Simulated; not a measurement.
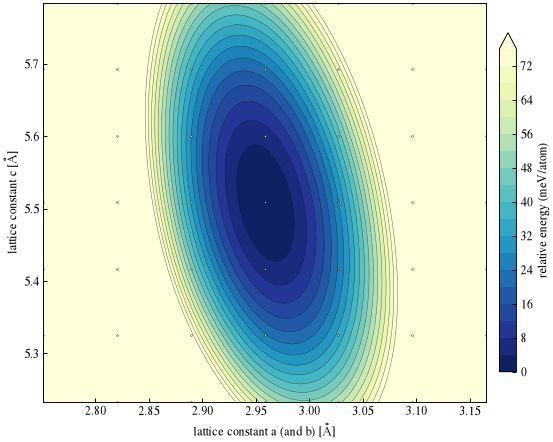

NbN (P6_3/mmc, No. 194; 4 atoms in the cell). The energy is mapped over the lattice constants a and c of the conventional cell. Coordinates scanned: (1) lattice constant a (and b); (2) lattice constant c. Nothing is relaxed (symmetry fixes all fractional coordinates). The grid has 7 × 7 points. Points are written as (first, second). Energies are in meV/atom, from the lowest grid point. These are results of DFT PBEsol, scalar-relativistic, plane waves, PAW, not measurements. Settings: cutoff 520 eV, k-mesh 15×15×8 in the order of the run's cell vectors, gaussian smearing 0.15 eV, no spin polarisation.

The picture shows filled contours, dots at the grid points, one colour for all values above the top of the scale. Between grid points the surface is interpolated.

Where is the minimum, and how stiff is the well along each coordinate?

Answer. The interpolated minimum is at lattice constant a (and b) ≈ 2.958 Å, lattice constant c ≈ 5.509 Å. The curvatures there are about 50 eV/Å² and 5.7 eV/Å², with a cross term of about 5.8 eV/Å² (per cell of 4 atoms). Round the minimum the valley is somewhat tilted: raising lattice constant a (and b) shifts the best value of lattice constant c downwards (coupling k₁₂/√(k₁₁k₂₂) about 0.3).

PAW datasets: the set soft_1.

Time and hardware: the run behind this (4 atoms in its input) took 7.6 min on 2 threads of Arm Neoverse N1. Launch command: `dft run input.yaml --threads 2 --pin off --max-ram 4096MiB --backend cpu --events-out ev --progress --plain --runs-dir out`. The host was shared, so the time is rough. The program was a development build.
